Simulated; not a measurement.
Input file:

```
crystal:
  lattice:
    - [2.2848654822, 1.3191677012, 7.4503876823]
    - [-2.2848654822, 1.3191677012, 7.4503876823]
    - [0.0, -2.6383354024, 7.4503876823]
  atoms:
    - { symbol: Sb, position: [0.624691, 0.624691, 0.624691] }
    - { symbol: In, position: [0.495133, 0.495133, 0.495133] }
    - { symbol: In, position: [0.004911, 0.004911, 0.004911] }
    - { symbol: As, position: [0.125265, 0.125265, 0.125265] }
hamiltonian:
  xc: r2scan
  pseudopotentials: { kind: paw }
kpoints:
  mp_grid: { grid: [7, 7, 7] }
scf:
  occupations: { method: fermi_dirac, width: 0.05 }
output:
  forces: true
  stress: true
  eigenvalues: true
  write_density: true
  write_potential: true
  elf: true
  volumetric_format: npy
```

Command:

```sh
dft run input.yaml --threads 2 --pin off --max-ram 5632MiB --backend cpu --events-out ev --progress --plain --runs-dir out
```

Below, planes, directions and counts refer to the conventional cell (a = 4.57 Å, b = 4.57 Å, c = 22.35 Å, α = 90.00°, β = 90.00°, γ = 120.00°).

Space group R3m; a structure from a database of computed crystals, not necessarily the ambient phase; computed pressure about −2 GPa in this cell.

Method: Kohn-Sham DFT of a periodic cell, r2SCAN, built-in PAW.

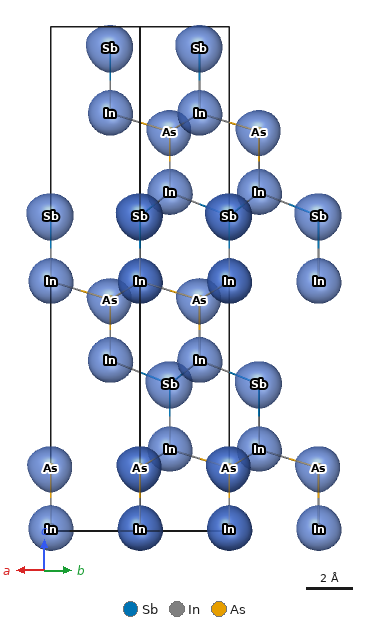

In₂SbAs. Isosurface of the valence pseudo-density at 0.5 e/Å³ (blue), seen along [110]. Sticks mark near contacts.

Core electrons are frozen (PAW), and the valence fields are smoothed inside the atomic spheres.

> Which contacts does the surface bridge?

At this value the density breaks into separate islands; it holds about 75 % of the electrons treated as valence (semicore included). It bridges none of the near contacts. It is pinched off along the sampled In–As (2.69 Å), In–Sb (2.84 Å), In–As (2.76 Å) and In–Sb (2.90 Å) contacts. On the grid the lowest density along these lines, outside the cores, is 0.37 e/Å³ (In–As, 2.69 Å), 0.35 e/Å³ (In–Sb, 2.84 Å), 0.33 e/Å³ (In–As, 2.76 Å) and 0.32 e/Å³ (In–Sb, 2.90 Å).

> Does the calculation make it a metal, or give it a gap?

It has no gap at the Fermi level at this level of theory.

Cost: a run of the r2SCAN single point behind this (4 atoms in its input) took 27 s on 2 threads of Arm Neoverse V2, with a peak memory of 0.76 GiB. The host was shared, and the program was a development build.
